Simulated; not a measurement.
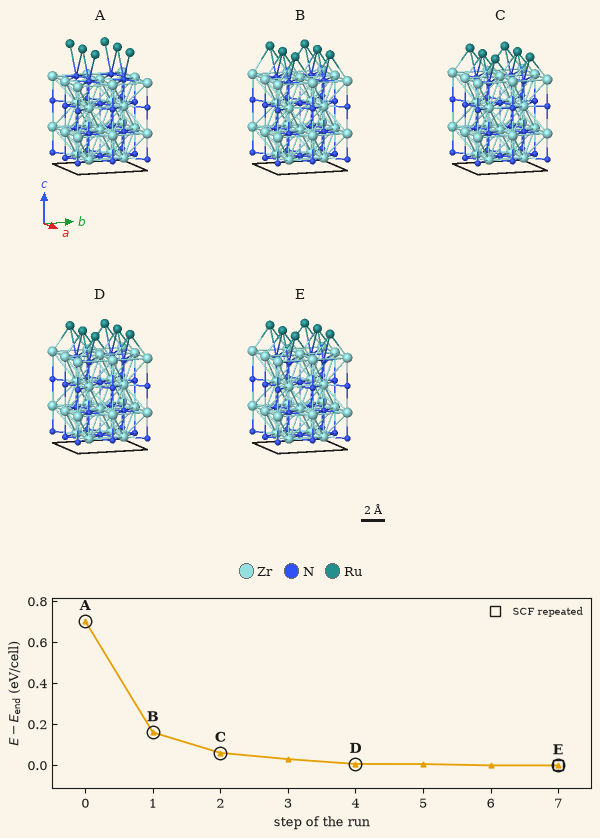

Frames of a constrained relaxation of a slab of composition Zr$_{4}$RuN$_{4}$ (cut from the Fm-3m phase), marked on the history of the run. Style: ball-and-stick. Shown: the 2 × 2 repeat of the cell, outlined in the plane, without the vacuum, slightly off an axis.

Case: Ru put at a hollow Zr-Zr site. The slab is the (1 0 0) face of ZrN with Ru on it. 4 atoms are held fixed.

All numbers below come from DFT r2SCAN, scalar-relativistic, plane waves, PAW. (plane-wave cutoff 500 eV; k-point mesh 9 × 9 × 1; occupations gaussian; smearing width 0.1 eV; collinear spin; dipole correction; atoms relaxed in a fixed cell; force threshold 0.03 eV/Å; at most 70 steps)

What happens along the run?

Answer. The energy falls by 0.704 eV per cell of the calculation in 6 accepted moves (7 points after the start). The largest force component left free by the constraints goes from 2.6 to 0.029 eV/Å. 1 step only repeated the SCF at the same geometry. A Zr atom moves most: 0.37 Å along the normal (+c). Largest moves by element: Zr 0.37 Å, Ru 0.22 Å, N 0.18 Å. The cell stays as it was. Among the contacts that change: Ru–Zr 3.223 → 2.728 Å, N–Zr 2.168 → 2.505 Å, Zr–Zr 3.175 → 3.413 Å, N–Zr 2.342 → 2.127 Å. Among the angles between lasting bonds that change: Zr–N–Zr 86.4° → 99.9°, Zr–N–Zr 172.8° → 160.2°. The run took 13 min on 2 threads of AMD EPYC 7R43 64-Core Processor (Zen 3) (shared host), peak memory 1.6 GiB. From step 0 to 1: the Ru atom moves most (0.19 Å), energy −0.543 eV per cell of the calculation. From step 1 to 2: the Ru atom moves most (0.20 Å), energy −0.100 eV per cell of the calculation. From step 2 to 4: the Ru atom moves most (0.15 Å), energy −54.2 meV per cell of the calculation. From step 4 to 7: a Zr atom moves most (0.05 Å), energy −6.9 meV per cell of the calculation.

| step | E − E(0), meV/atom | largest force component, eV/Å | note |
| --- | --- | --- | --- |
| 0 | 0.00 | 2.5723 |  |
| 1 | -60.32 | 1.1967 |  |
| 2 | -71.44 | 0.5893 |  |
| 3 | -74.82 | 0.4132 |  |
| 4 | -77.46 | 0.2728 |  |
| 5 | -77.51 | 0.2893 |  |
| 6 | -78.22 | 0.0291 |  |
| 7 | -78.22 | 0.0285 | same geometry, SCF repeated |

Limits of the set-up: the periodic images lie only 3.2 Å apart, so the values are limited by the cell's size.
